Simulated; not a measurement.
**B$_{24}$N$_{23}$ (charge +2): single-point calculation (part 2 of 2)**

B$_{24}$N$_{23}$ (defect cell, 47 atoms in the cell, total charge +2); DFT PBE, scalar-relativistic, plane waves, PAW, spin-polarised; cutoff 420 eV, 2×2×2 k-mesh, Gaussian smearing of 0.05 eV, collinear spins. The structure derives from an entry of the Crystallography Open Database.

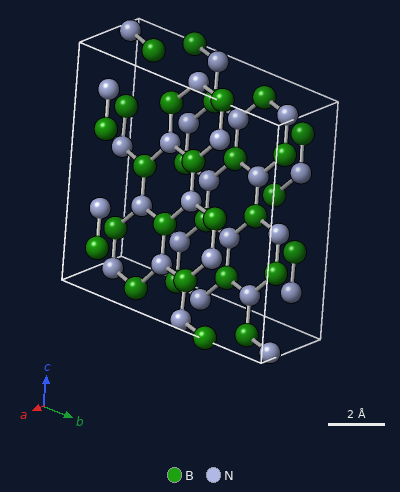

**Figure 1.** The input geometry (ball-and-stick view of the cell of the calculation, seen slightly off an axis). An atom can appear more than once, as a periodic image.

Output, continued:
```
  k-point 0 ↑: bands = ["-13.1205", "-12.8249", "-11.7858", "-11.7561", "-11.5849", "-11.5195", "-11.5181", "-11.4978", "-11.4834", "-11.4822", "-11.4747", "-11.3983", "-11.2920", "-10.8801", "-10.0445", "-10.0363", "-9.9278", "-9.9266", "-9.9220", "-9.4368", "-9.3869", "-9.3466", "-9.3453", "-4.2976", "-4.2015", "-4.2004", "-4.1974", "-4.0698", "-4.0601", "-3.2900", "-3.2896", "-3.1841", "-3.1380", "-3.1369", "-2.4571", "-2.4542", "-2.3891", "-2.3877", "-1.4758", "-0.8733", "-0.8494", "-0.8475", "-0.8462", "-0.8457", "-0.8272", "-0.8266", "-0.8264", "-0.8247", "-0.4637", "-0.4580", "0.4028", "0.4124", "0.5222", "0.5243", "0.5405", "0.5435", "0.5482", "0.5787", "0.5962", "0.7251", "0.7561", "0.7592", "0.7628", "0.7664", "0.7675", "0.7765", "0.7911", "0.7924", "0.9378", "1.2793", "1.3668", "1.4464", "1.4883", "1.4965", "1.5019", "1.5382", "1.8870", "1.9211", "2.4227", "2.6318", "2.6714", "2.6744", "3.2646", "3.3486", "3.3495", "3.6451", "3.7338", "3.7431", "4.0026", "4.3920", "4.4684", "4.5576", "4.5580", "7.5429", "8.7805", "8.8340", "8.9688", "9.2360", "9.4457", "9.5284", "9.5367", "9.5458", "9.5559", "9.6427", "9.8373", "10.1891", "10.4885", "12.5246", "12.5482", "12.6458", "12.6668", "12.7100", "12.7488", "12.7564", "12.7684", "12.7823", "12.9171", "12.9373", "13.1676", "13.1759", "14.1985", "14.3767", "14.6218", "14.6657", "14.7395", "14.7470", "14.9509", "15.4993", "15.5131", "15.5310", "15.5918", "15.6169", "15.6215", "15.6329", "15.6759", "15.7717", "16.0216", "16.2290", "16.2543", "16.4320", "16.4347"]
  k-point 1 ↑: bands = ["-12.7371", "-12.7176", "-12.4633", "-12.4244", "-11.9977", "-11.8611", "-11.8598", "-11.6638", "-10.7479", "-10.6466", "-10.6288", "-10.5976", "-10.5961", "-10.5674", "-10.5667", "-10.2051", "-10.1587", "-10.0647", "-10.0080", "-9.9256", "-9.6995", "-9.6781", "-9.6030", "-4.1884", "-3.9155", "-3.8993", "-3.8390", "-3.7867", "-3.0397", "-2.9404", "-2.9392", "-2.9316", "-2.9160", "-2.9158", "-2.9107", "-2.9106", "-2.8573", "-2.8256", "-2.3623", "-1.4099", "-1.3600", "-1.1792", "-1.1790", "-1.0259", "-0.9421", "-0.9321", "-0.9123", "-0.8068", "-0.7711", "-0.4226", "-0.4184", "-0.3840", "-0.0743", "0.4498", "0.4651", "0.4687", "0.4981", "0.4984", "0.4990", "0.7269", "0.7767", "0.8865", "0.9801", "1.0015", "1.0844", "1.0896", "1.2411", "1.6285", "1.6351", "1.7292", "1.7304", "1.8529", "1.8680", "1.8861", "2.4126", "2.5534", "2.5623", "2.6052", "2.6282", "2.6802", "2.7035", "2.7375", "2.7568", "2.7719", "2.8205", "2.8949", "2.9433", "3.3018", "3.6938", "3.9182", "4.1260", "4.2797", "4.4837", "7.1622", "8.6829", "8.8018", "9.1397", "9.3168", "10.1253", "10.1591", "10.2163", "10.3691", "10.7048", "10.8133", "10.8427", "10.8753", "10.9061", "10.9227", "10.9349", "10.9760", "10.9884", "11.0068", "11.0082", "11.9252", "12.8572", "12.9763", "13.0332", "13.8505", "14.6364", "14.8844", "14.8980", "14.9140", "14.9154", "15.0240", "15.1012", "15.1300", "15.2339", "15.2432", "15.2623", "15.2739", "15.2776", "15.3644", "15.7832", "15.8256", "16.0004", "16.0115", "16.2076", "16.2867", "16.3357", "16.3714", "16.4641"]
  k-point 2 ↑: bands = ["-12.7080", "-12.6716", "-12.5139", "-12.4579", "-12.0384", "-11.8887", "-11.8166", "-11.6299", "-10.7678", "-10.6846", "-10.6697", "-10.5863", "-10.5632", "-10.5462", "-10.5395", "-10.1942", "-10.1433", "-10.0555", "-10.0232", "-9.9360", "-9.6896", "-9.6824", "-9.6093", "-4.1824", "-3.9155", "-3.8845", "-3.8616", "-3.7908", "-3.0428", "-2.9543", "-2.9442", "-2.9363", "-2.9287", "-2.9068", "-2.9028", "-2.8954", "-2.8509", "-2.8188", "-2.3586", "-1.4122", "-1.3582", "-1.1832", "-1.1817", "-1.0251", "-0.9373", "-0.7953", "-0.7891", "-0.6994", "-0.6522", "-0.4144", "-0.4130", "-0.3888", "-0.0674", "0.3105", "0.4370", "0.4630", "0.4681", "0.4815", "0.4856", "0.4955", "0.5154", "0.6279", "0.7242", "0.7776", "0.9036", "1.6135", "1.6207", "1.6406", "1.7256", "1.7308", "1.7834", "1.8583", "1.8826", "1.8855", "2.1836", "2.2098", "2.2159", "2.4632", "2.4993", "2.5557", "2.5813", "2.5889", "3.0383", "3.1682", "3.2394", "3.2896", "3.2943", "3.5308", "3.8093", "3.8894", "3.9428", "4.2025", "4.3884", "7.1842", "8.7372", "8.7605", "9.1879", "9.3162", "9.9422", "9.9522", "10.1923", "10.3659", "10.5837", "10.6633", "10.6648", "10.6951", "10.7220", "10.9995", "11.2735", "11.3387", "11.3452", "11.5028", "11.5317", "12.0464", "12.3364", "12.6501", "13.3569", "13.7604", "14.1544", "14.1901", "14.2443", "14.3324", "14.3879", "14.4725", "14.5919", "15.1752", "15.2509", "15.3142", "15.4097", "15.4178", "15.6042", "15.6775", "15.8397", "15.9967", "16.1184", "16.1555", "16.1729", "16.2712", "16.3089", "16.3638", "16.3898"]
  k-point 7 ↓: bands = ["-12.6350", "-12.6097", "-12.5988", "-12.5150", "-12.0657", "-11.9119", "-11.7859", "-11.6072", "-10.7806", "-10.7079", "-10.6985", "-10.5872", "-10.5323", "-10.5245", "-10.5222", "-10.1865", "-10.1189", "-10.0488", "-10.0480", "-9.9474", "-9.7012", "-9.6656", "-9.6149", "-4.1771", "-3.9026", "-3.8982", "-3.8665", "-3.7997", "-3.0429", "-2.9640", "-2.9476", "-2.9289", "-2.9194", "-2.9188", "-2.9053", "-2.8811", "-2.8497", "-2.8079", "-2.3593", "-1.4123", "-1.3514", "-1.1864", "-1.1854", "-1.0288", "-0.9316", "-0.8069", "-0.7824", "-0.4089", "-0.4042", "-0.3896", "-0.1280", "-0.0584", "-0.0438", "-0.0335", "0.0511", "0.0658", "0.2489", "0.4403", "0.4577", "0.4717", "0.4775", "0.5134", "0.5295", "0.7321", "0.8698", "1.6222", "1.6368", "1.7269", "1.7364", "1.8661", "1.8706", "1.8976", "1.9106", "1.9860", "2.0121", "2.0214", "2.0548", "2.3905", "2.4508", "2.5623", "2.5643", "2.5957", "3.4022", "3.4795", "3.5210", "3.5285", "3.5352", "3.5538", "3.6264", "3.7635", "4.0795", "4.1209", "4.1434", "7.2149", "8.7394", "8.7559", "9.3919", "9.4981", "9.5669", "9.6062", "10.2225", "10.4735", "10.4763", "10.5445", "10.5691", "10.6198", "10.6445", "10.9374", "11.4849", "11.5870", "11.5894", "11.9634", "12.0608", "12.1496", "12.8575", "12.9501", "12.9979", "13.0813", "13.4431", "13.8194", "13.8448", "13.8494", "13.9518", "13.9769", "14.0530", "15.1928", "15.2646", "15.3079", "15.4410", "15.4499", "15.5580", "15.6914", "16.1103", "16.1874", "16.1896", "16.2491", "16.3224", "16.3297", "16.4302", "16.6099", "16.6621"]
--- Löwdin populations: 47 sites ---
  site symbol       q [e]    m [muB]
     0      B      2.5868    -0.0000
     1      B      2.5870    -0.0000
     2      B      2.5767    -0.0000
     3      B      2.5771    -0.0000
     4      B      2.5746    -0.0000
     5      B      2.5750    -0.0000
     6      B      2.5727    -0.0000
     7      B      2.5729    -0.0000
     8      B      2.5750    -0.0000
     9      B      2.5747    -0.0000
    10      B      2.5770    -0.0000
    11      B      2.5769    -0.0000
    12      B      2.6310    -0.0000
    13      B      2.5614    -0.0000
    14      B      2.6308    -0.0000
    15      B      2.5612    -0.0000
    16      B      2.5612    -0.0000
    17      B      2.5613    -0.0000
    18      B      2.5610    -0.0000
    19      B      2.5611    -0.0000
    20      B      2.5611    -0.0000
    21      B      2.5613    -0.0000
    22      B      2.5611    -0.0000
    23      B      2.6292    -0.0000
    24      N      5.3115     0.0000
    25      N      5.2903     0.0000
    26      N      5.2903     0.0000
    27      N      5.3129     0.0000
    28      N      5.2900     0.0000
    29      N      5.3112     0.0000
    30      N      5.3112     0.0000
    31      N      5.3129     0.0000
    32      N      5.2901     0.0000
    33      N      5.2904     0.0000
    34      N      5.2904     0.0000
    35      N      5.2913     0.0000
    36      N      5.2911     0.0000
    37      N      5.2907     0.0000
    38      N      5.2906     0.0000
    39      N      5.2884     0.0000
    40      N      5.2884     0.0000
    41      N      5.2878     0.0000
    42      N      5.2880     0.0000
    43      N      5.2883     0.0000
    44      N      5.2884     0.0000
    45      N      5.2908     0.0000
    46      N      5.2906     0.0000
  spilling = 0.007330 (of n_electrons = 185.000000)
--- Bader charges: 47 sites ---
  site symbol  charge [e]  shift [e]    m [muB]
     0      B      2.2294     0.0005     0.0000
     1      B      2.2293     0.0005     0.0000
     2      B      2.2342     0.0005     0.0000
     3      B      2.2340     0.0005     0.0000
     4      B      2.2349     0.0005     0.0000
     5      B      2.2348     0.0005     0.0000
     6      B      2.2354     0.0005     0.0000
     7      B      2.2355     0.0005     0.0000
     8      B      2.2348     0.0005     0.0000
     9      B      2.2348     0.0005     0.0000
    10      B      2.2342     0.0005     0.0000
    11      B      2.2340     0.0005     0.0000
    12      B      1.6488     0.0006     0.0000
    13      B      2.2430     0.0005     0.0000
    14      B      1.6496     0.0006     0.0000
    15      B      2.2261     0.0005     0.0000
    16      B      2.2260     0.0005     0.0000
    17      B      2.2432     0.0005     0.0000
    18      B      2.2261     0.0005     0.0000
    19      B      2.2261     0.0005     0.0000
    20      B      2.2260     0.0005     0.0000
    21      B      2.2432     0.0005     0.0000
    22      B      2.2259     0.0005     0.0000
    23      B      1.6547     0.0006     0.0000
    24      N     -2.1940     0.0005     0.0000
    25      N     -2.1697     0.0006     0.0000
    26      N     -2.1702     0.0006     0.0000
    27      N     -2.1693     0.0005     0.0000
    28      N     -2.1696     0.0006     0.0000
    29      N     -2.1935     0.0005     0.0000
    30      N     -2.1935     0.0005     0.0000
    31      N     -2.1692     0.0005     0.0000
    32      N     -2.1701     0.0006     0.0000
    33      N     -2.1699     0.0006     0.0000
    34      N     -2.1703     0.0006     0.0000
    35      N     -2.1629     0.0005     0.0000
    36      N     -2.1624     0.0005     0.0000
    37      N     -2.1618     0.0005     0.0000
    38      N     -2.1616     0.0005     0.0000
    39      N     -2.1559     0.0005     0.0000
    40      N     -2.1559     0.0005     0.0000
    41      N     -2.1546     0.0005     0.0000
    42      N     -2.1549     0.0005     0.0000
    43      N     -2.1557     0.0005     0.0000
    44      N     -2.1558     0.0005     0.0000
    45      N     -2.1622     0.0005     0.0000
    46      N     -2.1613     0.0005     0.0000
  estimated error of the sums over rays = 4.6e-4 e
```

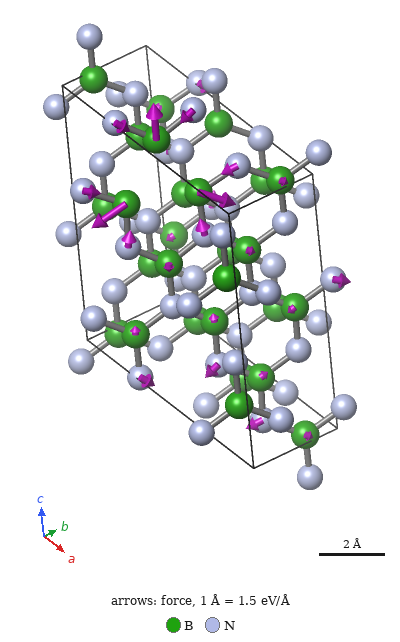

**Figure 2.** Forces on the atoms as pink arrows (ball-and-stick view of the cell of the calculation, seen slightly off an axis; bonded neighbours outside the cell are drawn too); the smallest are left out. The largest act on B13, B15 (1.99 eV/Å); B24 (1.97 eV/Å); N27 (0.90 eV/Å); N29, N33, N34 (0.90 eV/Å), among others. Atoms are counted from 1 in the order of the input and aren't labelled in the picture. The geometry is not a stationary point of this energy.

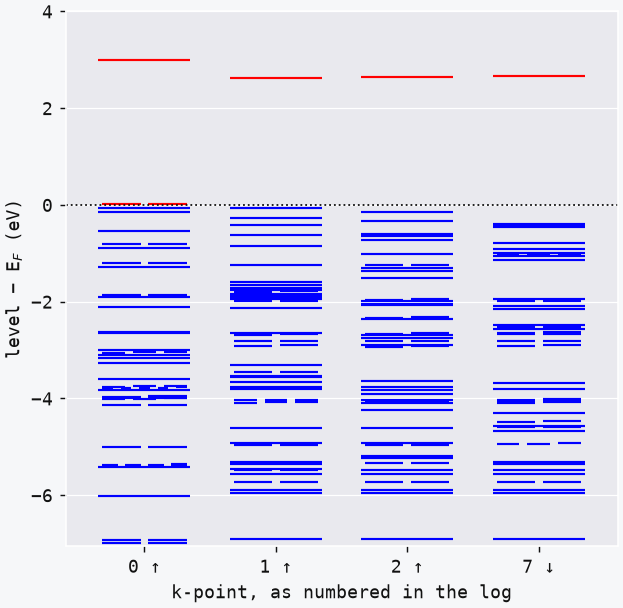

**Figure 3.** Kohn–Sham levels near the Fermi level (dotted) at the few k-points that the log prints; levels within 0.02 eV of each other stand side by side. The system is metallic on the full mesh.

This output came from the following input.

The input:
```yaml
crystal:
  lattice:
    - [3.74736, -2.163539, -6.6357]
    - [3.74736, -2.163539, 6.6357]
    - [-7.49472, -4.327079, 0.0]
  atoms:
    - { symbol: B, position: [0.7079427615, 0.9582568789, 0.8331790128] }
    - { symbol: B, position: [0.2085213868, 0.4575974773, 0.833190539] }
    - { symbol: B, position: [0.3749884708, 0.6245921307, 0.6665821433] }
    - { symbol: B, position: [0.8749247152, 0.1246065038, 0.666567878] }
    - { symbol: B, position: [0.0411663995, 0.2916108285, 0.4999255913] }
    - { symbol: B, position: [0.5415764679, 0.7911925969, 0.4999147961] }
    - { symbol: B, position: [0.7078571555, 0.9581755576, 0.3331835958] }
    - { symbol: B, position: [0.2076860492, 0.4583245998, 0.3331949055] }
    - { symbol: B, position: [0.3740808004, 0.6252066923, 0.1664513114] }
    - { symbol: B, position: [0.8746180877, 0.1246554472, 0.1664356291] }
    - { symbol: B, position: [0.0411615198, 0.2915869151, -0.0002062652] }
    - { symbol: B, position: [0.5413959215, 0.7913411329, -0.0002302469] }
    - { symbol: B, position: [0.6118316279, 0.3602416323, 0.8331900123], spin: 0.2 }
    - { symbol: B, position: [0.1245988244, 0.8741750589, 0.8332800117] }
    - { symbol: B, position: [0.3078634732, 0.0562552247, 0.6811805564], spin: 0.2 }
    - { symbol: B, position: [0.788997931, 0.5390097462, 0.6673368493] }
    - { symbol: B, position: [0.9635338695, 0.7128605118, 0.5033691362] }
    - { symbol: B, position: [0.458407642, 0.2097880461, 0.4986602819] }
    - { symbol: B, position: [0.6244337105, 0.3757506693, 0.3292651326] }
    - { symbol: B, position: [0.1289181168, 0.8794162928, 0.3373699707] }
    - { symbol: B, position: [0.2924342503, 0.0437109111, 0.1632218182] }
    - { symbol: B, position: [0.7937456421, 0.5437010586, 0.1679322107] }
    - { symbol: B, position: [0.9551908325, 0.7046302239, -0.0007708159] }
    - { symbol: B, position: [0.457096559, 0.211106776, -0.0143446166], spin: 0.2 }
    - { symbol: "N", position: [0.9572819447, 0.7065878406, 0.833293379] }
    - { symbol: "N", position: [0.1344560484, 0.8826640496, 0.6720085202], spin: 0.2 }
    - { symbol: "N", position: [0.6200003658, 0.3707256576, 0.6689626752], spin: 0.2 }
    - { symbol: "N", position: [0.792364581, 0.5425136328, 0.4999719462] }
    - { symbol: "N", position: [0.2972496385, 0.0483029049, 0.5076739053], spin: 0.2 }
    - { symbol: "N", position: [0.4581161021, 0.2100085831, 0.3311745705] }
    - { symbol: "N", position: [0.9612887676, 0.7110743801, 0.3353919894] }
    - { symbol: "N", position: [0.1254657292, 0.8759851475, 0.1666185723] }
    - { symbol: "N", position: [0.6226040846, 0.3741935613, 0.1589714061], spin: 0.2 }
    - { symbol: "N", position: [0.7853374356, 0.5337951035, -0.002449784], spin: 0.2 }
    - { symbol: "N", position: [0.2940025731, 0.0455239095, -0.0054022787], spin: 0.2 }
    - { symbol: "N", position: [0.8754490589, 0.1241456845, 0.8331941977] }
    - { symbol: "N", position: [0.3746190548, 0.6249113178, 0.8331806855] }
    - { symbol: "N", position: [0.5421354809, 0.79052325, 0.6664599791] }
    - { symbol: "N", position: [0.0409209669, 0.2916898324, 0.6664505867] }
    - { symbol: "N", position: [0.2078733727, 0.4582018329, 0.4998450086] }
    - { symbol: "N", position: [0.7081345351, 0.9578995454, 0.4998373522] }
    - { symbol: "N", position: [0.8745107033, 0.1248965866, 0.3331870581] }
    - { symbol: "N", position: [0.3743429909, 0.625053448, 0.3331890331] }
    - { symbol: "N", position: [0.5410437163, 0.7917023766, 0.1665175496] }
    - { symbol: "N", position: [0.0410813719, 0.2916355097, 0.1665325003] }
    - { symbol: "N", position: [0.2071648597, 0.458894403, -7.95487e-05] }
    - { symbol: "N", position: [0.7085415169, 0.9575214346, -0.0001131783] }
magnetization:
  spin_polarized: true
total_charge: 2
basis:
  ecutwfc: 420
  fft_grid_basis: typed
kpoints:
  mp_grid: { grid: [2, 2, 2] }
hamiltonian:
  xc: pbe
  pseudopotentials: { kind: paw }
scf:
  occupations: { method: gaussian, width: 0.05 }
output:
  forces: true
  stress: false
  eigenvalues: true
  bader: true
  write_density: true
  volumetric_format: npy
  populations: true
```

Launch command:
```bash
dft run input.yaml --threads 4 --pin off --max-ram 10240MiB --backend cpu --events-out ev --progress --plain --runs-dir out
```

Summary:

```json
{"quantity": "outcome", "value": "converged"}
{"quantity": "electrons treated", "value": "185"}
{"quantity": "free energy", "value": "−12637.9761 eV"}
{"quantity": "Fermi energy", "value": "4.539 eV"}
{"quantity": "gap on the k-point mesh", "value": "none (metallic)"}
{"quantity": "net moment of the cell", "value": "0.00 μB"}
{"quantity": "integrated absolute moment", "value": "0.00 μB"}
{"quantity": "largest force (length of the vector)", "value": "1.988 eV/Å"}
{"quantity": "hardware", "value": "4 threads of Arm Neoverse V1, 24 GiB of memory available, shared host"}
{"quantity": "wall time", "value": "3.1 min (CPU time 12 min)"}
{"quantity": "peak memory", "value": "1.9 GiB"}
```

Remarks:

Warnings of the run: starting moments were lost or changed. The cell is charged and computed with a neutralising background, so its energy and pressure depend on the cell and aren't those of a real crystal.
